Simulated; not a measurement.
The input:

```yaml
crystal:
  lattice:
    - [4.2214672133, 0.0, 0.0]
    - [-2.1107336067, 3.655897848, 0.0]
    - [0.0, 0.0, 6.81671783]
  atoms:
    - { symbol: Se, position: [0.3333333333, 0.6666666667, 0.37668776] }
    - { symbol: Se, position: [0.6666666667, 0.3333333333, 0.87668776] }
    - { symbol: Mg, position: [0.3333333333, 0.6666666667, 0.99831224] }
    - { symbol: Mg, position: [0.6666666667, 0.3333333333, 0.49831224] }
hamiltonian:
  xc: pbe
  pseudopotentials: { kind: paw }
kpoints:
  mp_grid: { grid: [7, 7, 4] }
  band_path:
    path:
      - [[0.0, 0.0, 0.0], [0.5, 0.0, 0.0], [0.3333333333, 0.3333333333, 0.0], [0.0, 0.0, 0.0], [0.0, 0.0, 0.5], [0.5, 0.0, 0.5], [0.3333333333, 0.3333333333, 0.5], [0.0, 0.0, 0.5]]
      - [[0.5, 0.0, 0.5], [0.5, 0.0, 0.0]]
      - [[0.3333333333, 0.3333333333, 0.0], [0.3333333333, 0.3333333333, 0.5]]
    npoints: 14
scf:
  occupations: { method: fermi_dirac, width: 0.05 }
  n_extra_bands: 10
output:
  forces: true
  stress: true
  eigenvalues: true
  fatbands: false
```

System: wurtzite MgSe, space group P6_3mc, 4 atoms in the cell.

Computed with an electronic-structure code: PBE, built-in PAW, no spin polarisation, no spin-orbit coupling, 7×7×4 k mesh, 420 eV cutoff.

Predict the main features of the band structure. The path is Γ–M–K–Γ–A–L–H–A|L–M|K–H.

The bands leave a gap. The gap along this path is 2.67 eV and direct: both edges lie at Γ. The top valence level at Γ is a single band, not degenerate (spin aside). The next level lies only 0.06 eV lower. The top valence band spans 1.4 eV and the lowest conduction band 2.6 eV. The direct gaps are 5.74 eV at K, 4.90 eV at L and 4.62 eV at M.

Spin-orbit coupling is left out, which matters for Se. LDA, GGA and most meta-GGA functionals understate gaps. The usual form of MgSe is rocksalt.

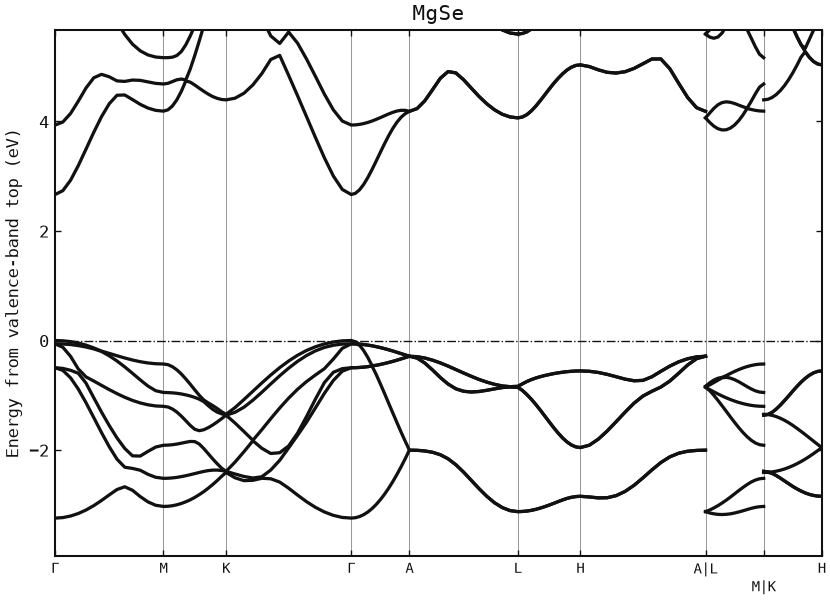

Band structure. Energies are counted from the top of the valence band.

Run time: a run of the PBE band structure behind this (4 atoms in its input) took 18 s (wall time) on one thread of Intel Xeon at 2.3 GHz, with a peak memory of 0.51 GiB. The command was `dft run input.yaml --threads 1 --pin off --max-ram 3584MiB --backend cpu --events-out ev --progress --plain --runs-dir out`. The host was shared, so the time is rough. The program was a development build.
